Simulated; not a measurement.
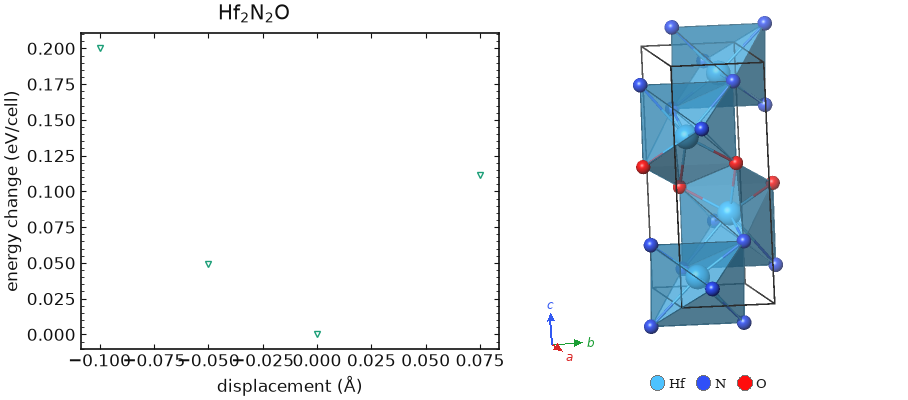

The plot gives the computed energy change against displacement for Hf₂N₂O, space group P2_1/m (No. 11). The cell is drawn beside the plot.

Starting cell:
```yaml
crystal:
  lattice:
    - [4.25843, 0.00000, -0.01617]
    - [0.00000, 3.40227, 0.00000]
    - [-1.55598, 0.00000, 8.43514]
  atoms:
    - { symbol: Hf, position: [0.20986, 0.75000, 0.89403] }
    - { symbol: Hf, position: [0.37901, 0.75000, 0.32802] }
    - { symbol: Hf, position: [0.62099, 0.25000, 0.67198] }
    - { symbol: Hf, position: [0.79014, 0.25000, 0.10597] }
    - { symbol: N, position: [0.16659, 0.25000, 0.75035] }
    - { symbol: N, position: [0.28565, 0.25000, 0.09760] }
    - { symbol: N, position: [0.71435, 0.75000, 0.90240] }
    - { symbol: N, position: [0.83341, 0.75000, 0.24965] }
    - { symbol: O, position: [0.68831, 0.75000, 0.56100] }
    - { symbol: O, position: [0.31169, 0.25000, 0.43900] }
```

Calculation: all atoms of one element of a crystal moved along a line, all else fixed, by plane-wave density functional theory with PAW datasets, free energies less that of the undisturbed cell, pressure positive in compression; scalar-relativistic. Level: PBEsol, no spin polarisation.

```json
{"setting": "wave cutoff", "value": "420 eV"}
{"setting": "k mesh", "value": "8×8×4"}
{"setting": "occupations", "value": "Gaussian"}
{"setting": "smearing width", "value": "0.05 eV"}
{"setting": "k shift", "value": "(0, 0, 0) (mesh steps)"}
{"setting": "start", "value": "relaxed"}
{"setting": "moved element", "value": "Hf"}
{"setting": "direction", "value": "(0.00248, -0.704, 0.7101) (Cartesian unit vector)"}
```

From this curve and the settings, what does the calculation give for the force along the direction (sum over moved atoms), pressure and gap on the k mesh at the same points?

The force along the direction (sum over moved atoms) falls from 4.10 eV/Å at displacement −0.100 Å to −3.02 eV/Å at 0.075 Å, and changes sign near 0.000 Å. The pressure goes from 1.096 GPa at displacement −0.100 Å to 0.623 GPa at 0.075 Å, not monotonically, with a low of 0.022 GPa at 0.000 Å. The gap on the k mesh stays open and runs from 1.213 eV at displacement −0.100 Å to 1.155 eV at 0.075 Å, with its least value, 1.070 eV, at 0.000 Å.

```csv
displacement (Å),force along the direction (sum over moved atoms) (eV/Å),pressure (GPa),gap on the k mesh (eV)
-0.100,4.10,1.096,1.213
-0.050,1.98,0.288,1.109
0.000,0.00,0.022,1.070
0.075,-3.02,0.623,1.155
```

Time and hardware: 4 of the runs behind this (PBEsol single point; inputs of 10 atoms) took 30 to 71 s of wall time each, on 2 threads of Intel Xeon Platinum 8488C (Sapphire Rapids). Launch command: `dft run input.yaml --threads 2 --pin off --max-ram 5120MiB --backend cpu --events-out ev --progress --plain --runs-dir out`. The hosts were shared, so the times are rough. The program was a development build.
